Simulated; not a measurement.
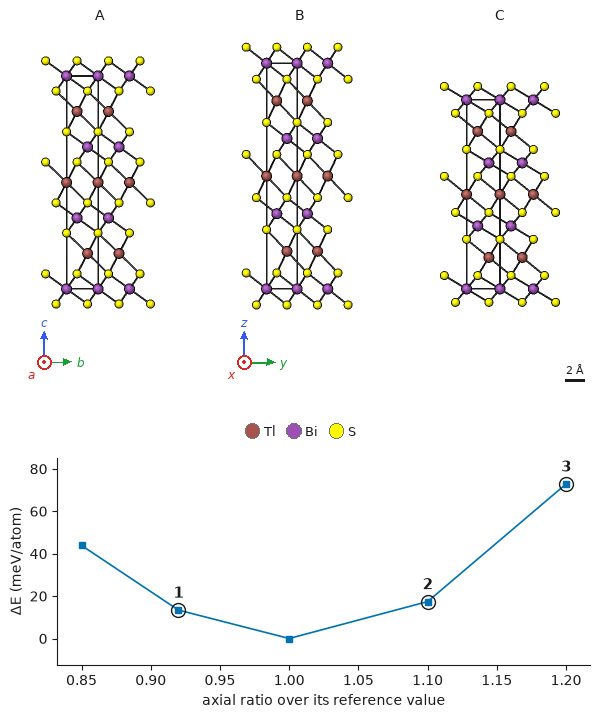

A crystal of TlBiS2 (R-3m): the ratio of the cell's length along z to its lengths across, counted as 1 for the reference, is changed at fixed volume (a c/a path), with the atoms kept at their fractional coordinates. x, y and z are the Cartesian axes of the input. The frames are shuffled; the numbered points of the plot belong to them. The picture is a ball-and-stick view of the conventional cell (3 times the calculation's cell), repeated 2 × 2 × 1 with one cell outlined, seen along the a axis. Lengths and directions refer to the drawn axes.

These are results of DFT PBE, scalar-relativistic, plane waves, PAW, not measurements. Settings: plane-wave cutoff 420 eV; k-point mesh 12 × 12 × 12; occupations gaussian; smearing width 0.03 eV; no spin polarisation. Energies (free energies at the smearing named) are counted from the cell as listed in its source, which wasn't relaxed.

**Match the frames to the points.**

Point 1 is frame C (the relative ratio 0.92, 13.4 meV/atom); 2 is frame A (the relative ratio 1.10, 17.4 meV/atom); 3 is frame B (the relative ratio 1.20, 72.9 meV/atom). Of the computed points the lowest is at the relative ratio 1.00, 0.0 meV/atom. The unrelaxed reference is under a pressure of 2.3 GPa. The distortion keeps the space group R-3m. At the relative ratio 1.20 the cell of the drawing goes a 4.104 → 3.862 Å, b 4.104 → 3.862 Å, c 21.872 → 24.699 Å. The band gap on the mesh, 0.35 eV in the reference, closes at 0.85, 0.92, 1.20.

Run times: 5 of the runs behind this (PBE single point; inputs of 4 atoms) needed 22 s of wall time each, on one thread (processor not recorded). The program was a development build.
